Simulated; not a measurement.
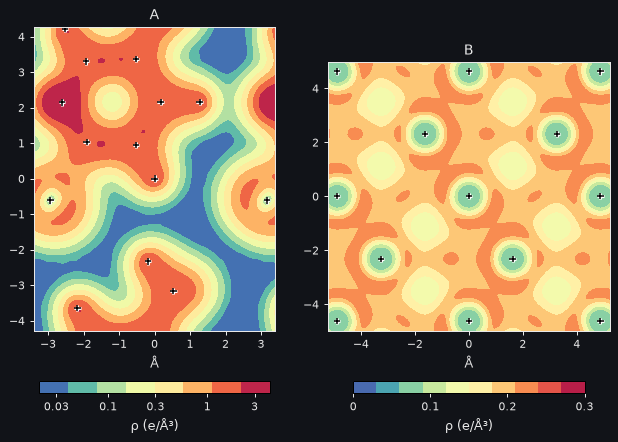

The valence charge density (pseudo) of 2 systems, each on a plane through atoms (crosses mark nuclei in the plane).

These are results of DFT PBE+D3(BJ), scalar-relativistic, plane waves, PAW, not measurements.

System 1: H6C6BrN, the (010) plane of the conventional cell. Space group P2₁/m.

```cif
data_structure
_symmetry_space_group_name_H-M 'P 1'
_symmetry_Int_Tables_number 1
_cell_length_a 6.1055
_cell_length_b 6.5725
_cell_length_c 7.8667
_cell_angle_alpha 90.000
_cell_angle_beta 92.565
_cell_angle_gamma 90.000
_cell_volume 315.36
loop_
_atom_site_label
_atom_site_type_symbol
_atom_site_fract_x
_atom_site_fract_y
_atom_site_fract_z
_atom_site_occupancy
H1 H 0.76541 0.25000 0.11087 1
H2 H 0.23459 0.75000 0.88913 1
H3 H 0.98858 0.25000 0.38500 1
H4 H 0.01142 0.75000 0.61500 1
H5 H 0.38266 0.25000 0.64692 1
H6 H 0.61734 0.75000 0.35308 1
H7 H 0.71849 0.25000 0.81382 1
H8 H 0.28151 0.75000 0.18618 1
H9 H 0.93459 0.11479 0.72061 1
H10 H 0.06541 0.61479 0.27939 1
H11 H 0.06541 0.88521 0.27939 1
H12 H 0.93459 0.38521 0.72061 1
C1 C 0.45920 0.25000 0.24135 1
C2 C 0.54080 0.75000 0.75865 1
C3 C 0.68679 0.25000 0.23220 1
C4 C 0.31321 0.75000 0.76780 1
C5 C 0.80920 0.25000 0.38566 1
C6 C 0.19080 0.75000 0.61434 1
C7 C 0.70326 0.25000 0.54023 1
C8 C 0.29674 0.75000 0.45977 1
C9 C 0.47450 0.25000 0.53086 1
C10 C 0.52550 0.75000 0.46914 1
C11 C 0.82931 0.25000 0.70803 1
C12 C 0.17069 0.75000 0.29197 1
Br1 Br 0.28043 0.25000 0.03257 1
Br2 Br 0.71957 0.75000 0.96743 1
N1 N 0.35385 0.25000 0.38359 1
N2 N 0.64615 0.75000 0.61641 1
```

System 2: Al, the (100) plane of the conventional cell. Space group C2/c; a cell that goes back to a database of computed crystals (as listed there, or changed since), not necessarily the ambient phase.

```xyz
8
Lattice="-2.8148 0.0000 0.0000 0.0000 -4.8753 0.0000 0.3697 0.0000 9.2418" Properties=species:S:1:pos:R:3 pbc="T T T"
Al   -1.4074   -2.4377    0.0000
Al    0.0000    0.0000    0.0000
Al    0.0924   -3.2562    2.3104
Al   -1.3150   -0.8186    2.3104
Al   -1.2226   -2.4377    4.6209
Al    0.1848    0.0000    4.6209
Al   -1.1301   -4.0568    6.9313
Al    0.2773   -1.6191    6.9313
```

Question: Which map belongs to which system?

Answer: Panel A is system 1, H6C6BrN: the plane holds H, C, Br and N. C–H (1.09 Å): ρ is about 2 e/Å³ halfway. Panel B is system 2, Al: the plane holds Al. Al–Al (2.82 Å): ρ is about 0.21 e/Å³ halfway.

Wall times: PBE+D3(BJ) relaxation (4 atoms), 66 s on one thread of Arm Neoverse V2; PBE+D3(BJ) cell relaxation (28 atoms), 1.7 min on 4 threads of Arm Neoverse V1. Launch command of the longer: `dft run input.yaml --threads 4 --pin off --max-ram 9216MiB --backend cpu --events-out ev --progress --plain --runs-dir out`. This isn't a like-for-like benchmark. The hosts were shared, so the times are rough. The program was a development build.
